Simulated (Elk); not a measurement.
# A series of single points on Pt

System: Pt (Fm-3m, 1 atom in the cell).
Method: Kohn-Sham DFT of a periodic cell, PBEsol, APW+lo converged, no spin polarisation (Elk 11.2.3 (patched build)).

The 6 runs differ only in the geometry, by an even scaling of the cell at fixed fractional positions. The structure derives from an entry of the Crystallography Open Database.

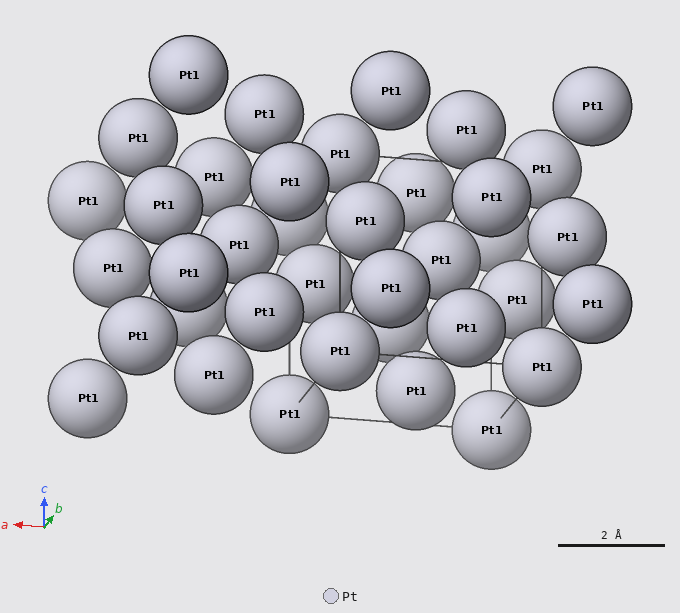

Figure 1. The structure of run 4 (spheres-only view of the cell 4 times as large as that of the calculation, set on its symmetry axes, repeated 2 × 2 × 1, seen at an oblique angle; atoms are numbered from 1 in the order of the input). An atom can appear more than once, as a periodic image.

## Input of run 4
```
tasks
  0

xctype
  22

rgkmax
  10.0

gmaxvr
  20.0

lmaxapw
  10

lmaxo
  8

nrmtscf
  1.5

nxlo
  2

lorbcnd
  .true.

nempty
  8

epspot
  1e-06

epsengy
  1e-05

maxscl
  120

stype
  3

swidth
  0.001837466

tforce
  .true.

sppath
  './'

avec
  0.00000000000 3.73010483167 3.73010483167
  3.73010483167 0.00000000000 3.73010483167
  3.73010483167 3.73010483167 0.00000000000

atoms
  1
  'Pt.in'
  1
  0.0000000000 0.0000000000 0.0000000000   0.000 0.000 0.000

ngridk
  12 12 12
```

Command:
```bash
OMP_NUM_THREADS=2 elk
```

Run 2 has the same physical settings and fractional positions; its lattice vectors (Å) are:
```
   0.000000    1.934398    1.934398
   1.934398    0.000000    1.934398
   1.934398    1.934398    0.000000
```

## Results, with one run withheld

```tsv
run	volume per atom (Å³)	free energy per atom, from the lowest run given (meV)
1	14.175	46.82
2	14.477	?
3	14.778	0.00
4	15.381	1.84
5	15.683	17.43
6	15.985	41.35
```

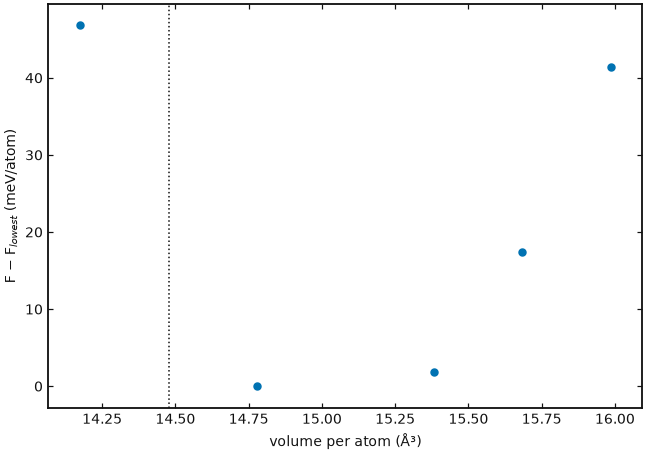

Figure 2. Free energy per atom of the runs given; the dotted line marks run 2.

Fit the runs given and predict run 2.

A cubic polynomial in V^(−2/3) (the Birch–Murnaghan form), fitted to the 5 runs given, misses them by at most 0.02 meV per atom. With x = V^(−2/3) − 0.16313 Å⁻², it reads F = −3.4902 − 2092.1 x + 1.109e+06 x² + 4.7881e+06 x³ (meV per atom). At run 2 it gives 16.49 meV per atom, and the run itself gives 16.53. The fit has its minimum at 15.048 Å³ per atom, where V d²F/dV² gives 286 GPa: the bulk modulus at this level, since symmetry fixes the shape and the positions.

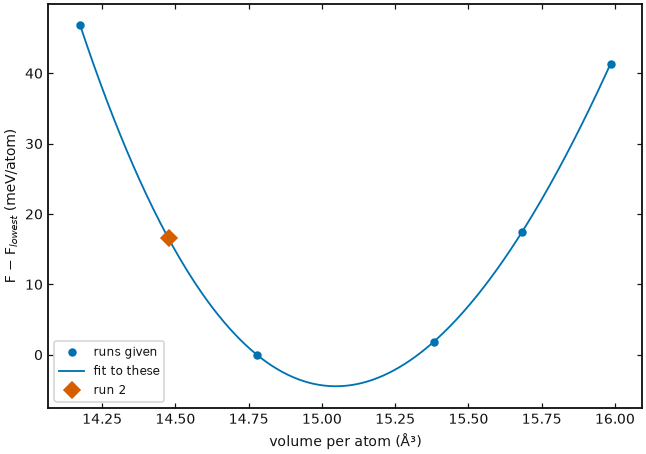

Figure 3. The fit and the withheld run.

## End of the output (run 2)
```
[...]
 exchange                    :     -346.77445410007
 correlation                 :     -5.3822094740000
 electron entropic           :    -0.55567965863574E-03
 total energy                :     -18441.575440205



Charges :
 core                        :    48.00000000
 valence                     :    30.00000000
 interstitial                :    1.576778169
 muffin-tins (core leakage)
  species : 1 (Pt)
   atom 1                    :    76.42322183     (  0.9800741178E-03)
 total in muffin-tins        :    76.42322183
 total calculated charge     :    77.99942537
 total charge                :    78.00000000
 error                       :   0.5746344306E-03

┌──────────────────────────────┐
│ Self-consistent loop stopped │
└──────────────────────────────┘

Warning : core states of species 1 leak from the muffin-tin :   0.9800741178E-03

Wrote STATE.OUT

Warning : forces can be off the total's slope at a low rgkmax or by a GGA

Forces :
 species :    1 (Pt)
  atom :    1
   Hellmann-Feynman          :     0.00000000    0.00000000    0.00000000
   IBS                       :    -0.00000000   -0.00000000   -0.00000000
   total force               :     0.00000000    0.00000000    0.00000000
   total magnitude           :     0.00000000
```

The program warns: core states of species 1 leak from the muffin-tin; forces can be off the total's slope: 2 to 8 per cent in diamond at rgkmax 7 and under, 4e-4 Ha/bohr in iron by PBE: check them with a larger rgkmax. Spin–orbit coupling is left out, which matters for Pt.

Timing: 6 timed runs behind this (PBEsol equation of state) needed 26 to 27 s of wall time each (median 26 s), on 2 threads of Arm Neoverse V1. The hosts were shared, so the times are rough.
